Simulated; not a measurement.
## Run report: EuCd2As2, single-point calculation

EuCd2As2 (P-3m1, 5 atoms in the cell), set up with DFT, PBE, plane waves, PAW.

The structure derives from a Materials Project entry.

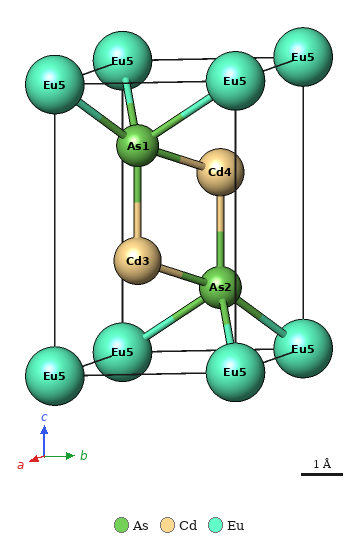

Figure 1. The structure as given in the input (ball-and-stick view of the cell of the calculation, seen slightly off an axis; atoms are numbered from 1 in the order of the input). An atom can appear more than once, as a periodic image. Near neighbours in the periodic cell (some may lie outside the picture): As has 4 Cd at 2.75 to 2.87 Å and 3 Eu at 3.13 Å; Cd has 4 As at 2.75 to 2.87 Å; Eu has 6 As at 3.13 Å.

The input
```yaml
crystal:
  lattice:
    - [4.502643823905, 2.886747780235e-11, 0.0]
    - [-2.251321911978, 3.899403935681, 0.0]
    - [0.0, 0.0, 7.265214535]
  atoms:
    - { symbol: As, position: [0.6666666666667, 0.3333333333333, 0.7589032173] }
    - { symbol: As, position: [0.3333333333333, 0.6666666666667, 0.2410967827] }
    - { symbol: Cd, position: [0.6666666666667, 0.3333333333333, 0.3638050882] }
    - { symbol: Cd, position: [0.3333333333333, 0.6666666666667, 0.6361949118] }
    - { symbol: Eu, position: [0.0, 0.0, 0.0], spin: 7.0 }
basis:
  ecutwfc: 420
  ecutrho_ratio: 4
kpoints:
  mp_grid: { grid: [8, 8, 4] }
hamiltonian:
  xc: pbe
scf:
  occupations: { method: gaussian, width: 0.05 }
  convergence: { dr2_threshold: 0.0 }
  max_iter: 100
output:
  forces: true
  stress: true
magnetization:
  spin_polarized: true
```

Run on 4 threads of Arm Neoverse V2, 24 GiB of memory available, shared host.

Launch command:
```bash
dft run input.yaml --threads 4 --pin off --max-ram 7168MiB --backend cpu --events-out ev --progress --plain --runs-dir out
```

Log
```
Error: invalid value for `scf.convergence.dr2_threshold`: must be finite and > 0; got 0 eV
```

What the run reported

- outcome: refused by the program
- space group (tolerance 0.01 Å): P-3m1 (164)

What went wrong

A setting was made wrong on purpose: a threshold that can't be met (`scf.convergence.dr2_threshold`). The program refused the input: “invalid value for `scf.convergence.dr2_threshold`: must be finite and > 0; got 0 eV”

Timing: the run behind this (5 atoms in its input) lasted 0.02 s of wall time on 4 threads of Arm Neoverse V2. The machine was shared, and the program was a development build.
